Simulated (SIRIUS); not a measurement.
# CaC$_{2}$: 7 runs along one coordinate

System: CaC$_{2}$ (I4/mmm, 3 atoms in the cell).
Method: Kohn-Sham DFT of a periodic cell, PBEsol, dojo-sr-pbesol-0.4.1-standard, no spin polarisation (SIRIUS 7.12.0).

The 7 runs differ only in the geometry, by an even scaling of the cell at fixed fractional positions. The structure derives from a Materials Project entry.

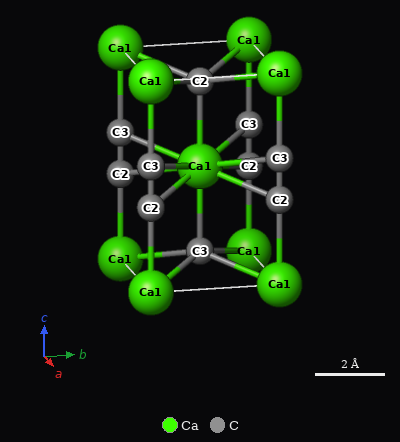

Figure 1. The structure of run 4 (ball-and-stick view of the cell 2 times as large as that of the calculation, set on its symmetry axes, seen slightly off an axis; atoms are numbered from 1 in the order of the input). An atom can appear more than once, as a periodic image.

**Input of run 4**
```
{
  "control": {
    "processing_unit": "cpu",
    "verbosity": 2,
    "num_bands_to_print": 16,
    "print_forces": true,
    "print_stress": true
  },
  "parameters": {
    "electronic_structure_method": "pseudopotential",
    "xc_functionals": ["XC_GGA_X_PBE_SOL", "XC_GGA_C_PBE_SOL"],
    "gk_cutoff": 9.1,
    "pw_cutoff": 18.2,
    "ngridk": [10, 10, 10],
    "shiftk": [0, 0, 0],
    "smearing": "fermi_dirac",
    "smearing_width": 0.0018374661,
    "num_bands": 16,
    "num_mag_dims": 0,
    "num_dft_iter": 100,
    "energy_tol": 1e-08,
    "density_tol": 1e-06
  },
  "iterative_solver": {
    "type": "davidson",
    "min_tolerance": 1e-10
  },
  "mixer": {
    "type": "anderson",
    "beta": 0.7,
    "max_history": 8
  },
  "settings": {
    "tol_ne": 1e-10,
    "pseudo_grid_cutoff": 6.5
  },
  "unit_cell": {
    "lattice_vectors": [
      [-3.655294596113, 3.655294596113, 6.05111326891],
      [3.655294596113, -3.655294596113, 6.05111326891],
      [3.655294596113, 3.655294596113, -6.05111326891]
    ],
    "atom_coordinate_units": "lattice",
    "atom_types": ["Ca", "C"],
    "atom_files": {
      "Ca": "Ca.json",
      "C": "C.json"
    },
    "atoms": {
      "Ca": [
        [0.0, 0.0, 0.0]
      ],
      "C": [
        [0.40210728, 0.40210728, 0.0],
        [0.59789272, 0.59789272, 0.0]
      ]
    }
  }
}
```

Command:
```bash
upf_to_json Ca.upf
upf_to_json C.upf
OMP_NUM_THREADS=4 sirius.scf --input=sirius.json --output=out.json --task=0
```

Run 3 differs from it as follows:
```diff
-      [-3.655294596113, 3.655294596113, 6.05111326891],
-      [3.655294596113, -3.655294596113, 6.05111326891],
-      [3.655294596113, 3.655294596113, -6.05111326891]
+      [-3.630761678345, 3.630761678345, 6.010500546825],
+      [3.630761678345, -3.630761678345, 6.010500546825],
+      [3.630761678345, 3.630761678345, -6.010500546825]
```

**Results, with one run withheld**

```csv
run,volume per atom (Å³),"free energy per atom, from the lowest run given (meV)",pressure (GPa),gap on the mesh (eV)
1,15.016,11.47,5.25,1.07
2,15.335,3.30,2.89,1.12
3,15.655,?,?,?
4,15.974,0.00,−1.19,1.21
5,16.294,4.08,−2.96,1.24
6,16.613,11.50,−4.56,1.28
7,16.933,21.97,−6.01,1.31
```

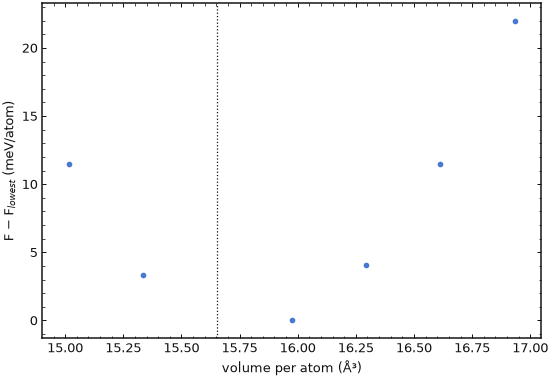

Figure 2. Free energy per atom of the runs given; the dotted line marks run 3.

What should run 3 give?

A cubic polynomial in V^(−2/3) (the Birch–Murnaghan form), fitted to the 6 runs given, misses them by under 0.01 meV per atom. With x = V^(−2/3) − 0.15747 Å⁻², it reads F = 0.22181 − 1252.8 x + 4.2596e+05 x² − 1.6711e+05 x³ (meV per atom). At run 3 it gives −0.39 meV per atom, and the run itself gives −0.38. The slope of the fit gives a pressure −dF/dV of 0.79 GPa there, and the run prints 0.75 GPa. The fit has its minimum at 15.781 Å³ per atom, where V d²F/dV² gives 96.9 GPa. Cell shape and fractional positions are held, so this is the stiffness under even scaling; the relaxed bulk modulus wasn't computed. The gap on the mesh goes, without turning, from 1.07 eV in run 1 to 1.31 eV in run 7; run 3 has 1.16 eV. These are gaps of this functional on this mesh, which can miss the band edges; they aren't the measured gap.

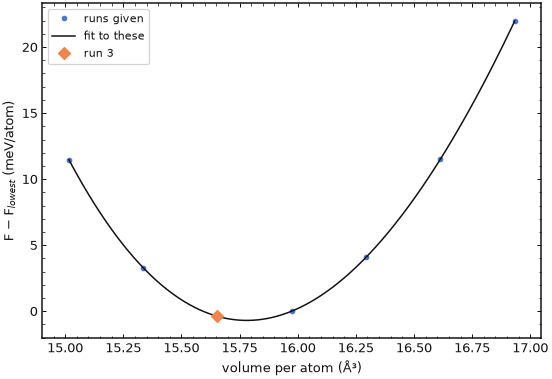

Figure 3. The fit and the withheld run.

**Some lines of the output (run 3)**
```
[...]
[find] Total energy                   :     -50.64417411 (Ha),    -101.28834822 (Ry)
[find] Free energy (E-TS)             :     -50.64417411 (Ha),    -101.28834822 (Ry)
[find] band gap (eV)                  :       1.16229574
[find] Efermi                         :       0.21070725
[find] Free energy (E-TS)             :     -50.64417411 (Ha),    -101.28834823 (Ry)
[find] band gap (eV)                  :       1.16229992
[find] Efermi                         :       0.21070708
[find] band gap (eV)                  :       1.16229731
[find] Efermi                         :       0.21070707
[find] Free energy (E-TS)             :     -50.64417412 (Ha),    -101.28834823 (Ry)
[find] band gap (eV)                  :       1.16229928
[find] Efermi                         :       0.21070715
[find] band gap (eV)                  :       1.16229054
[find] Efermi                         :       0.21070759
```

Time and hardware: 7 timed runs behind this (PBEsol single point; inputs of 3 atoms) needed 43 to 62 s of wall time each (median 49 s), on 4 threads of Intel Xeon 6975P-C (Granite Rapids). The hosts were shared with other jobs.
